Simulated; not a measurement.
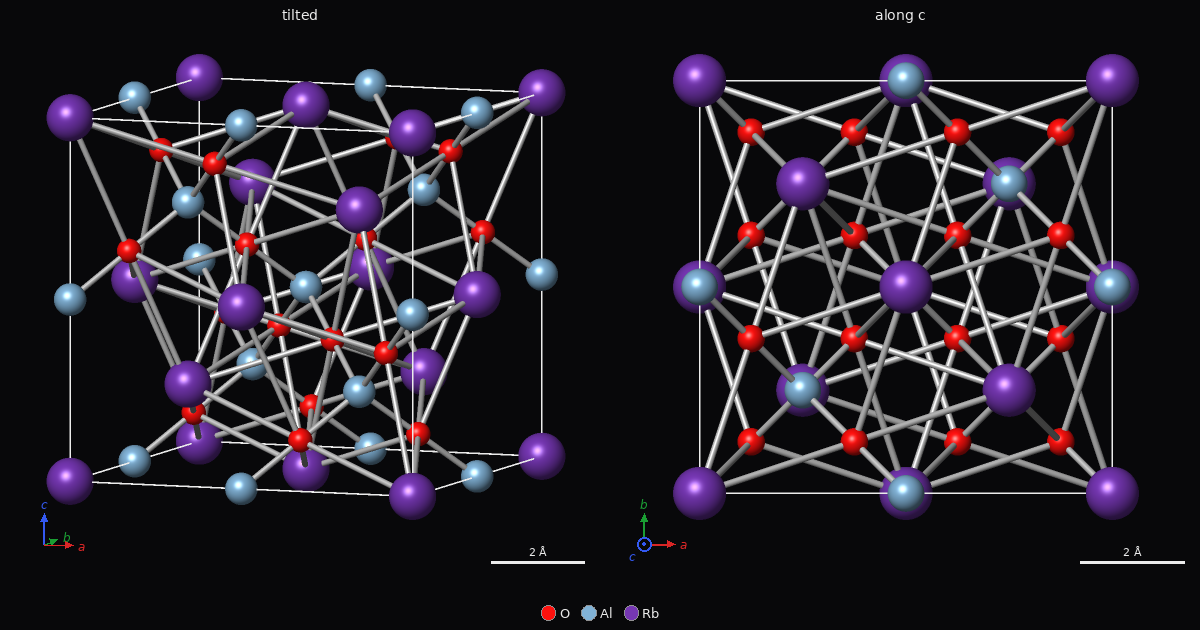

This ball-and-stick model is shown slightly off an axis and along the c axis. The parallelepiped is the conventional unit cell. Cell: a = 7.95 Å, b = 7.95 Å, c = 7.95 Å, α = 90.00°, β = 90.00°, γ = 90.00°.

The structure is a structure as deposited in the Crystallography Open Database, scaled to 101.4 % of the listed volume; no relaxation was done. It went into a calculation with the program.

### State composition, symmetry and coordination.

Formula: RbAlO2. The lattice is face-centred cubic and the space group Fd-3m (No. 227). One cell contains 8 Rb, 8 Al, 16 O, 32 atoms in all. The neighbours of O are six Rb and two Al in a distorted cubic arrangement (about 3.3 Å to Rb, 1.7 Å to Al). The coordination shell of Al holds four O in a tetrahedral arrangement at about 1.7 Å. Each Rb atom is coordinated by twelve O at about 3.3 Å. The bonds build a three-dimensional framework.

Method used: unnamed code, DFT, PAW plane waves, PBE. It ran with 420 eV cutoff, k-points about 0.23 Å⁻¹ apart, Fermi-Dirac smearing of 0.1 eV, no spin polarisation.

### How large a gap does the method give, if there is one?

An insulator at this level, with a gap of 3.69 eV on the k-mesh.

### What does a Bader analysis give?

Rb +0.83 e; Al +2.53 e; O -1.68 e.

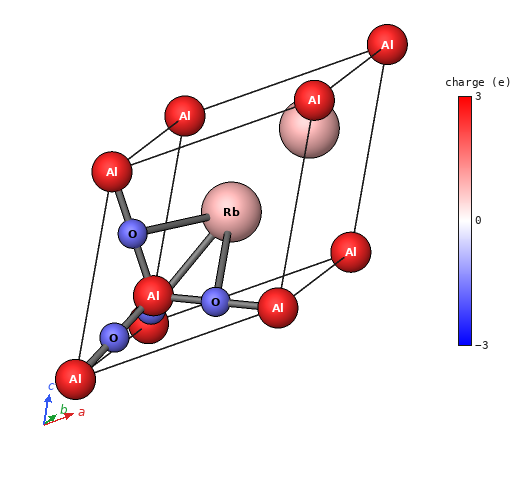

The atoms coloured by those charges. The run's cell of 8 atoms is drawn, so axes and origin can differ from the first picture.

### Are forces and stress small enough to call this relaxed?

No. All forces vanish to within 0.01 eV/Å. The pressure is 6.4 GPa, so the cell would expand.

Timing: the run behind this (8 atoms in its input) took 44 s on one thread (processor not recorded). The program was a development build.
